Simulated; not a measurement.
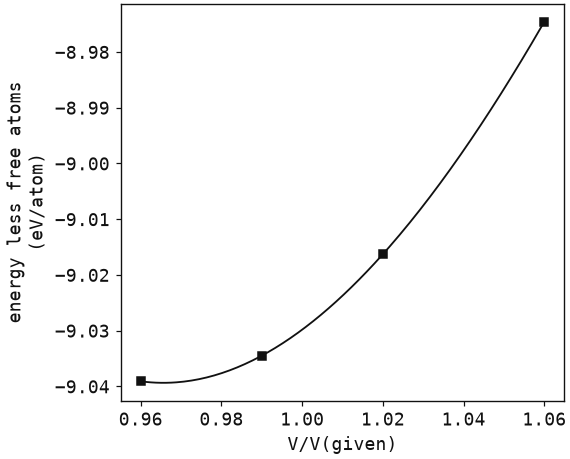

Caption: Energy less free atoms against V/V(given) for YN, space group Fm-3m (No. 225).

V(given) is 14.50 Å³/atom.

The energy less free atoms rises from −9.0391 eV/atom at V/V(given) 0.96 to −8.9746 eV/atom at 1.06.

Calculation: periodic Kohn-Sham DFT of a crystal at fixed atoms, scaled to the stated factor times the given cell, energy less spherical unpolarised free atoms. Level: LDA.

- method: all-electron LAPW
- relativity: scalar
- k mesh: 11×11×11
- occupations: Fermi–Dirac
- smearing width: 0.03 eV
- basis error target: 1 (meV/atom)
- nucleus: Gaussian

Cell as given: a = 3.449 Å, b = 3.449 Å, c = 3.449 Å, α = 60.00°, β = 60.00°, γ = 60.00°; 2 atoms.

Note: small gap, it may come from the mesh.

Timing: 4 timed runs behind this (inputs of 2 atoms) took 10 to 11 s of wall time each, on one thread of Arm Neoverse V1. The hosts were shared, so the times are rough. The program was a development build.
